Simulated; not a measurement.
# Lu: single-point calculation (part 2 of 2)

Lu (R-3m, 3 atoms in the cell); DFT, PBE, PAW with the program's default frozen-core files, scalar-relativistic, spin-polarised; cutoff 420 eV, 10×10×10 k-mesh, Fermi–Dirac smearing of 0.05 eV, collinear spins. The structure derives from a Materials Project entry. Its volume is 0.80 times that of the source entry. It belongs to a series of runs on one base structure; here: volume scaled by 0.8, PAW files.

Geometry of the input (Å; fractional positions):
```
1.6160  0.9330  7.8769
-1.6160  0.9330  7.8769
0.0000  -1.8659  7.8769
Lu 0.0000  0.0000  0.0000
Lu 0.7783  0.7783  0.7783
Lu 0.2217  0.2217  0.2217
```

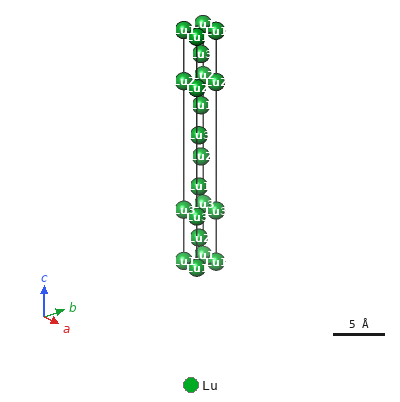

**Figure 1.** The structure (spheres-only view of the cell 3 times as large as that of the calculation, set on its symmetry axes, seen slightly off an axis; atoms are numbered from 1 in the order of the input). An atom can appear more than once, as a periodic image.

**Output, continued**
```
SCF iter   1: F=—  HF=-44196.559575 eV  |F-HF|=—  |Δ(HF+E_count)|=         —  Δρ=8.20e-2 (↑8.20e-2 ↓6.07e-2)  dr2=5.33e-1  dr2_m=3.30e0  M=0.350 μB ∫|m|=0.350 μB  β_m=0.30  ethr=7.09e-4  ⟨swp⟩=2.1  Hψ=67633  notcnv=0
preconditioner: auto → Kerker (q_TF=auto, 2.752 Å⁻¹)  [metal: Δε(μ)=0.002 eV  Ē_g=12.401 eV  σ=0.050 eV  W_gap=0.01  n_scr=30 (ndim 8)  ℏωp=36.5 eV  f_vac=0.000  D(μ)=3.11/eV (n_scr^D=30)]
spin=Collinear: Kerker preconditioning applied to the charge; magnetization (m = ρ↑ − ρ↓) channel mixes plain (no charge-response kernel on spin).
SCF iter   2: F=—  HF=-44196.624344 eV  |F-HF|=—  |Δ(HF+E_count)|=   6.48e-2  Δρ=5.61e-2 (↑5.61e-2 ↓4.57e-2)  dr2=2.29e-1  dr2_m=1.67e0  M=0.284 μB ∫|m|=0.284 μB  β_m=0.30  ethr=7.09e-4  ⟨swp⟩=3.3  Hψ=21646  notcnv=0
SCF iter   3: F=—  HF=-44196.651712 eV  |F-HF|=—  |Δ(HF+E_count)|=   2.74e-2  Δρ=3.77e-2 (↑3.77e-2 ↓3.45e-2)  dr2=5.19e-2  dr2_m=8.44e-1  M=0.235 μB ∫|m|=0.235 μB  β_m=0.30  ethr=3.05e-4  ⟨swp⟩=3.1  Hψ=22178  notcnv=0  defer=529
SCF iter   4: F=—  HF=-44196.689843 eV  |F-HF|=—  |Δ(HF+E_count)|=   3.81e-2  Δρ=2.82e-2 (↑2.30e-2 ↓2.82e-2)  dr2=1.91e-2  dr2_m=4.27e-1  M=0.194 μB ∫|m|=0.194 μB  β_m=0.30  ethr=6.92e-5  ⟨swp⟩=3.4  Hψ=23036  notcnv=0  defer=529
SCF iter   5: F=—  HF=-44196.715445 eV  |F-HF|=—  |Δ(HF+E_count)|=   2.56e-2  Δρ=1.95e-2 (↑1.68e-2 ↓1.95e-2)  dr2=3.94e-3  dr2_m=2.15e-1  M=0.161 μB ∫|m|=0.161 μB  β_m=0.30  ethr=2.54e-5  ⟨swp⟩=3.0  Hψ=20988  notcnv=0  defer=520
SCF iter   6: F=—  HF=-44196.726024 eV  |F-HF|=—  |Δ(HF+E_count)|=   1.06e-2  Δρ=1.39e-2 (↑1.18e-2 ↓1.39e-2)  dr2=2.51e-3  dr2_m=1.08e-1  M=0.135 μB ∫|m|=0.135 μB  β_m=0.30  ethr=5.25e-6  ⟨swp⟩=1.2  Hψ=10560  notcnv=0  defer=520
SCF iter   7: F=—  HF=-44196.730971 eV  |F-HF|=—  |Δ(HF+E_count)|=   4.95e-3  Δρ=9.53e-3 (↑9.53e-3 ↓8.87e-3)  dr2=2.44e-4  dr2_m=5.53e-2  M=0.114 μB ∫|m|=0.114 μB  β_m=0.30  ethr=3.34e-6  ⟨swp⟩=2.3  Hψ=19363  notcnv=0  defer=520
Mixer restart at iter 7: flushing history
spin-set hold released at iteration 7 (site moments contracting): the magnetisation degrees of freedom join the quasi-Newton model from the next iteration; the mixer history was flushed
SCF iter   8: F=—  HF=-44196.734129 eV  |F-HF|=—  |Δ(HF+E_count)|=   3.16e-3  Δρ=6.74e-3 (↑6.74e-3 ↓6.35e-3)  dr2=9.04e-5  dr2_m=2.80e-2  M=0.097 μB ∫|m|=0.097 μB  β_m=0.65  ethr=3.26e-7  ⟨swp⟩=2.5  Hψ=20942  notcnv=0  defer=520
SCF iter   9: F=—  HF=-44196.738342 eV  |F-HF|=—  |Δ(HF+E_count)|=   4.21e-3  Δρ=4.97e-4 (↑4.97e-4 ↓4.74e-4)  dr2=3.39e-4  dr2_m=4.18e-5  M=0.042 μB ∫|m|=0.043 μB  β_m=0.48  ethr=1.21e-7  ⟨swp⟩=4.3  Hψ=31686  notcnv=0  defer=520
SCF iter  10: F=—  HF=-44196.737881 eV  |F-HF|=—  |Δ(HF+E_count)|=   4.61e-4  Δρ=2.46e-4 (↑2.38e-4 ↓2.46e-4)  dr2=7.64e-6  dr2_m=3.68e-5  M=0.040 μB ∫|m|=0.041 μB  β_m=0.74  ethr=1.21e-7  ⟨swp⟩=4.4  Hψ=29794  notcnv=0  defer=520
SCF iter  11: F=—  HF=-44196.737992 eV  |F-HF|=—  |Δ(HF+E_count)|=   1.11e-4  Δρ=1.64e-4 (↑1.59e-4 ↓1.64e-4)  dr2=1.36e-6  dr2_m=1.68e-5  M=0.029 μB ∫|m|=0.031 μB  β_m=0.87  ethr=1.02e-8  ⟨swp⟩=2.8  Hψ=24316  notcnv=0  defer=521
SCF iter  12: F=—  HF=-44196.738102 eV  |F-HF|=—  |Δ(HF+E_count)|=   1.10e-4  Δρ=6.14e-5 (↑6.14e-5 ↓5.90e-5)  dr2=1.14e-6  dr2_m=2.11e-6  M=0.009 μB ∫|m|=0.014 μB  β_m=0.93  ethr=1.81e-9  ⟨swp⟩=4.2  Hψ=30576  notcnv=0  defer=521
SCF iter  13: F=—  HF=-44196.738116 eV  |F-HF|=—  |Δ(HF+E_count)|=   1.36e-5  Δρ=5.48e-5 (↑4.83e-5 ↓5.48e-5)  dr2=3.68e-6  dr2_m=9.72e-7  M=0.006 μB ∫|m|=0.010 μB  β_m=0.93  ethr=1.52e-9  ⟨swp⟩=4.1  Hψ=30159  notcnv=0  defer=521
SCF iter  14: F=—  HF=-44196.738119 eV  |F-HF|=—  |Δ(HF+E_count)|=   3.69e-6  Δρ=2.15e-5 (↑2.15e-5 ↓2.09e-5)  dr2=3.55e-8  dr2_m=2.80e-7  M=0.002 μB ∫|m|=0.005 μB  β_m=0.97  ethr=1.33e-10  ⟨swp⟩=18.1  Hψ=139818  notcnv=0
iter 15 did not close the SCF: its close was put off for a magnetic moment that had not settled (scf_convergence_deferred on its scf_iter line)
SCF iter  15: F=-44196.738122 eV  HF=-44196.738122 eV  |F-HF|=7.59e-8  |Δ(HF+E_count)|=   2.27e-6  Δρ=6.64e-6 (↑6.64e-6 ↓6.29e-6)  dr2=5.86e-9  dr2_m=2.60e-8  M=0.000 μB ∫|m|=0.001 μB  β_m=0.98  ethr=4.73e-11  ⟨swp⟩=16.5  Hψ=135721  notcnv=0
iter 16 did not close the SCF: its close was put off for a magnetic moment that had not settled (scf_convergence_deferred on its scf_iter line)
SCF iter  16: F=-44196.738122 eV  HF=-44196.738122 eV  |F-HF|=5.17e-9  |Δ(HF+E_count)|=   1.94e-7  Δρ=2.48e-6 (↑2.45e-6 ↓2.48e-6)  dr2=7.91e-10  dr2_m=3.51e-9  M=0.000 μB ∫|m|=0.000 μB  β_m=0.99  ethr=7.81e-12  ⟨swp⟩=9.2  Hψ=104042  notcnv=0
iter 17 did not close the SCF: its close was put off for a magnetic moment that had not settled (scf_convergence_deferred on its scf_iter line)
SCF iter  17: F=-44196.738122 eV  HF=-44196.738122 eV  |F-HF|=4.15e-10  |Δ(HF+E_count)|=   2.00e-8  Δρ=4.53e-7 (↑4.53e-7 ↓4.51e-7)  dr2=3.74e-11  dr2_m=1.17e-10  M=-0.000 μB ∫|m|=0.000 μB  β_m=1.00  ethr=1.05e-12  ⟨swp⟩=8.3  Hψ=100603  notcnv=0
SCF iter  18: F=-44196.738122 eV  HF=-44196.738122 eV  |F-HF|=7.28e-12  |Δ(HF+E_count)|=  7.79e-10  Δρ=1.30e-7 (↑1.22e-7 ↓1.30e-7)  dr2=4.98e-12  dr2_m=8.64e-12  M=-0.000 μB ∫|m|=0.000 μB  ethr=1.00e-12  ⟨swp⟩=7.7  Hψ=81130  notcnv=0
WARN: the starting moments were not kept: the SCF closed with an absolute magnetisation of 1.2e-5 μB, where they sum to 3 μB in size (3 sites). That is at most 0.1 of that sum. Measured as dr2_m measures the in/out step, that magnetisation stands 8.8e-12 eV from none, at or under the dr2_threshold of 1.0e-7 eV: it is no larger than a step whose dr2_m would equal this threshold. The system may hold no moment; this SCF shows only that its start led to no more than that. To try another start: raise the starting moments (crystal.atoms[].spin, magnetization.per_species, magnetization.initial_magnetization, or on a non-collinear deck that types none of these the spinor_matrix: blocks that start its atoms; where the total moment is fixed, keep their sum and leave initial_magnetization as it is; typed ones take the place of any that the run laid by itself, positive ones on a crystal's lanthanoids without a Hubbard term where scf.initial_density.shell_occupations: [] is typed) or, if the notice of its spin-set hold's release reads "site moments contracting" or "site moments show no strong build", lengthen the hold (scf.mixing.spin_hold: { on: { confirm: 4 } }). Each may lead to a state that holds a moment. A second SCF, from the converged charge density, with the starting moments and any scf.initial_density.shell_occupations laid on it anew, would have followed, and was not run: the deck does not ask for one (magnetization.retry_lost_moments is false, the default). To let it run, set magnetization.retry_lost_moments: true and run the deck again, where that key's refused combinations let it; where memory then withholds it, that run's warning says so.
SCF 1 converged in 18 iterations: F = -44196.738122 eV  dr2 = 4.98e-12
  greatest PAW one-centre occupation: 0.998 electrons in one spin orbital (limit 2), on the Lu atom at site 2 (counted from 0), in its partial waves of l = 0
SCF converged after 18 iterations
Magnetization: -0.0000 μB (37.5000 up, 37.5000 down)
Absolute magnetization: 0.0000 μB (∫|ρ↑−ρ↓|, with the PAW one-centre terms)
Spin contamination: 0.0000 ħ² per cell (⟨S²⟩ above its minimum at these occupations)
Per-site moments (μB) at R_I (Å): [(-1.6505589803864274e-6, 1.3329396275268435), (-9.931652139277213e-7, 1.3202965160679982), (-9.931652138137384e-7, 1.3202965160679982)]
Free energy (F): -44196.738122 eV
Harris-Foulkes:  -44196.738122 eV  (|F-HF|=7.28e-12)
Internal energy: -44196.712375 eV  (E = F + TS)
E sigma→0 (E₀):  -44196.725249 eV
Entropy (-TS):   -0.025746 eV (-8.582 meV/atom)
Fermi energy:    17.219238 eV
--- Per-component energies (eV) ---
  E_band       = 273.343554
  E_kinetic    = 1271.589417
  E_local      = -18701.873670  (includes V_loc(G=0)·N_el)
  E_nonlocal   = 1728.678528
  E_hartree    = 7852.830497
  E_xc         = -659.931016
  E_vxc        = -782.149508  (∫ρ·V_xc dr)
  E_paw        = -22124.707354  (= ΣΔE_a)
  E_vpaw       = 1051.437320  (= ΣTr[D̂ρ^β])
  E_aug_tail   = 0.000113  (compensation charges beyond the density's cutoff)
  E_ewald      = -13563.298890
  E_smearing   = -0.025746  (= −TS)
  E_closure    = -0.000000  (closes the sum)
  Σ components = -44196.738122   (vs F -44196.738122, Δ=0.00e0)
--- Forces (eV/Å), atoms counted from 1 ---
  atom   1  Lu    -0.00000000     0.00000000     0.00000000
  atom   2  Lu    -0.00000000    -0.00000000    -0.11528774
  atom   3  Lu     0.00000000     0.00000000     0.11528774
  max |Σ_I F_I| component: 4.63e-18 eV/Å
--- Stress (GPa, compression-positive) ---
       12.940486       0.000000      -0.000000
        0.000000      12.940486      -0.000000
       -0.000000      -0.000000      10.651586
  P = ⅓ Tr σ = 12.1775 GPa (121.775 kbar)
--- Band table (eV; the first three rows and the last of 232) ---
  k-point 0 ↑: bands = ["-38.5545", "-38.4991", "-38.4756", "-9.5736", "-9.5633", "-8.9404", "-8.9404", "-8.9090", "-8.9090", "-8.8201", "-8.8201", "-8.8192", "10.6660", "12.5294", "12.5675", "12.5830", "12.5916", "12.6177", "12.6177", "12.6291", "12.6291", "12.6595", "12.6595", "12.6617", "12.6651", "12.7065", "12.7065", "12.7142", "12.7142", "12.7281", "12.7537", "12.7537", "12.7784", "12.7812", "13.5087", "13.5466", "17.9191", "18.0524", "19.4445", "19.4445", "19.6945", "19.7199", "19.7199", "20.2017", "20.2017", "21.8034", "21.8034"]
  k-point 1 ↑: bands = ["-38.5485", "-38.4951", "-38.4717", "-9.5821", "-9.5308", "-9.0078", "-8.9654", "-8.9599", "-8.9281", "-8.8972", "-8.8309", "-8.8305", "10.9786", "12.5378", "12.5736", "12.5913", "12.5977", "12.6137", "12.6209", "12.6222", "12.6332", "12.6547", "12.6624", "12.6659", "12.6741", "12.6918", "12.7055", "12.7093", "12.7118", "12.7177", "12.7438", "12.7508", "12.7661", "12.7698", "13.7010", "13.9364", "17.6809", "17.8415", "19.0809", "19.1739", "19.6962", "20.0032", "20.0058", "20.1039", "20.4248", "21.3769", "21.5180"]
  k-point 2 ↑: bands = ["-38.5325", "-38.4844", "-38.4619", "-9.5697", "-9.5090", "-9.1816", "-9.0881", "-9.0806", "-9.0095", "-8.9774", "-8.8639", "-8.8606", "11.8395", "12.5603", "12.5862", "12.6026", "12.6080", "12.6188", "12.6231", "12.6280", "12.6432", "12.6467", "12.6639", "12.6729", "12.6799", "12.6877", "12.6879", "12.7055", "12.7055", "12.7116", "12.7240", "12.7311", "12.7377", "12.7604", "14.2531", "14.7840", "17.2095", "17.3727", "18.2624", "18.6361", "19.5501", "20.1080", "20.2061", "20.7042", "20.8072", "21.1631", "21.5977"]
  k-point 115 ↓: bands = ["-38.5461", "-38.5173", "-38.4659", "-9.7977", "-9.0986", "-9.0621", "-8.9592", "-8.9592", "-8.8710", "-8.8710", "-8.8394", "-8.8394", "11.5898", "11.5988", "12.5317", "12.5596", "12.5802", "12.6128", "12.6128", "12.6222", "12.6230", "12.6420", "12.6420", "12.6559", "12.6559", "12.6866", "12.6866", "12.6883", "12.7281", "12.7376", "12.7376", "12.7458", "12.7458", "12.7784", "12.7813", "14.3135", "18.3096", "18.8226", "18.9123", "19.4528", "19.4528", "19.7802", "19.7802", "20.0527", "20.0527", "22.2739", "22.2739"]
--- Löwdin populations: 3 sites ---
  site symbol       q [e]    m [muB]
     0     Lu     24.9999    -0.0000
     1     Lu     24.9578    -0.0000
     2     Lu     24.9578    -0.0000
  spilling = 0.001127 (of n_electrons = 75.000000)
```

**File populations.tsv**
```
# site	symbol	l	j	q_up	q_dn
# orbitals = lowdin
# n_electrons = 75.000000
# spilling = 0.001127
# projection_atom_Lu: [Kr 4d10] 4f14 5s2 5p6 5d1 6s2
0	Lu	0_5S	-	0.982990	0.982990
0	Lu	0_6S	-	0.339369	0.339369
0	Lu	1_5P	-	2.974246	2.974246
0	Lu	2_5D	-	1.213166	1.213168
0	Lu	3_4F	-	6.990175	6.990175
1	Lu	0_5S	-	0.982801	0.982801
1	Lu	0_6S	-	0.333839	0.333839
1	Lu	1_5P	-	2.974857	2.974857
1	Lu	2_5D	-	1.197361	1.197362
1	Lu	3_4F	-	6.990041	6.990041
2	Lu	0_5S	-	0.982801	0.982801
2	Lu	0_6S	-	0.333839	0.333839
2	Lu	1_5P	-	2.974857	2.974857
2	Lu	2_5D	-	1.197361	1.197362
2	Lu	3_4F	-	6.990041	6.990041
```

**File rho_z.tsv**
```
# z_ang	rho[e/angstrom^3]	rho_spin[e/angstrom^3]
# format = dft-planar-average/11
# lattice	1.615953742	0.932971328	7.876913003
# lattice	-1.615953742	0.932971328	7.876913003
# lattice	0.000000000	-1.865942656	7.876913003
# sites	3
# site	71	0.000000000	0.000000000	0.000000000
# site	71	0.000000000	-0.000000000	18.392007632
# site	71	0.000000000	-0.000000000	5.238731378
0.000000	1.541504e0	-3.399318e-7
0.337288	1.517584e0	-3.219908e-7
0.674575	1.471322e0	-2.757455e-7
1.011863	1.445295e0	-2.183920e-7
1.349151	1.439767e0	-1.650801e-7
1.686439	1.401672e0	-1.199784e-7
2.023726	1.275942e0	-7.601803e-8
2.361014	1.060348e0	-2.376990e-8
2.698302	8.068454e-1	3.829785e-8
3.035590	5.779215e-1	1.017741e-7
3.372877	4.103094e-1	1.546674e-7
3.710165	3.126838e-1	1.884386e-7
4.047453	2.811324e-1	1.998517e-7
4.384741	3.126838e-1	1.884386e-7
4.722028	4.103094e-1	1.546674e-7
5.059316	5.779215e-1	1.017741e-7
5.396604	8.068454e-1	3.829785e-8
5.733892	1.060348e0	-2.376990e-8
6.071179	1.275942e0	-7.601803e-8
6.408467	1.401672e0	-1.199784e-7
6.745755	1.439767e0	-1.650801e-7
7.083043	1.445295e0	-2.183920e-7
7.420330	1.471322e0	-2.757455e-7
7.757618	1.517584e0	-3.219908e-7
```

**File v_z.tsv**
```
# z_ang	v_es[eV]	v_tot_up[eV]	v_tot_dn[eV]
# format = dft-planar-average/11
# xc	pbe
# density_cutoff_ev	1680
# datasets	Lu=:simpson_from_first_knot:soft
# lattice	1.615953742	0.932971328	7.876913003
# lattice	-1.615953742	0.932971328	7.876913003
# lattice	0.000000000	-1.865942656	7.876913003
# sites	3
# site	71	0.000000000	0.000000000	0.000000000
# site	71	0.000000000	-0.000000000	18.392007632
# site	71	0.000000000	-0.000000000	5.238731378
0.000000	3.668895e0	-8.553371e0	-8.553380e0
0.337288	3.798153e0	-8.394149e0	-8.394158e0
0.674575	4.166349e0	-7.929253e0	-7.929261e0
1.011863	4.738720e0	-7.193167e0	-7.193174e0
1.349151	5.513162e0	-6.195142e0	-6.195148e0
1.686439	6.517081e0	-4.921790e0	-4.921795e0
2.023726	7.727756e0	-3.414367e0	-3.414369e0
2.361014	9.050033e0	-1.755191e0	-1.755189e0
2.698302	1.035312e1	-7.900896e-2	-7.900443e-2
3.035590	1.152121e1	1.435210e0	1.435217e0
3.372877	1.247634e1	2.645516e0	2.645524e0
3.710165	1.311676e1	3.423045e0	3.423053e0
4.047453	1.334158e1	3.685810e0	3.685818e0
4.384741	1.311676e1	3.423045e0	3.423053e0
4.722028	1.247634e1	2.645516e0	2.645524e0
5.059316	1.152121e1	1.435210e0	1.435217e0
5.396604	1.035312e1	-7.900896e-2	-7.900443e-2
5.733892	9.050033e0	-1.755191e0	-1.755189e0
6.071179	7.727756e0	-3.414367e0	-3.414369e0
6.408467	6.517081e0	-4.921790e0	-4.921795e0
6.745755	5.513162e0	-6.195142e0	-6.195148e0
7.083043	4.738720e0	-7.193167e0	-7.193174e0
7.420330	4.166349e0	-7.929253e0	-7.929261e0
7.757618	3.798153e0	-8.394149e0	-8.394158e0
```

**Key numbers**

- outcome: converged
- space group (tolerance 0.01 Å): R-3m (166)
- electrons treated: 75
- free energy: −44196.7381 eV
- Fermi energy: 17.219 eV
- net moment of the cell: 0.00 μB
- integrated absolute moment: 0.00 μB
- pressure: 12.18 GPa
- largest force (length of the vector): 0.115 eV/Å
- hardware: 2 threads of Arm Neoverse V2, 24 GiB of memory available, shared host
- wall time: 65 s (CPU time 2.1 min)
- peak memory: 0.72 GiB

**Remarks**

The program warns: starting moments were lost or changed. The cell is under a pressure of 12.2 GPa at this level, so it is not at its volume of zero pressure.
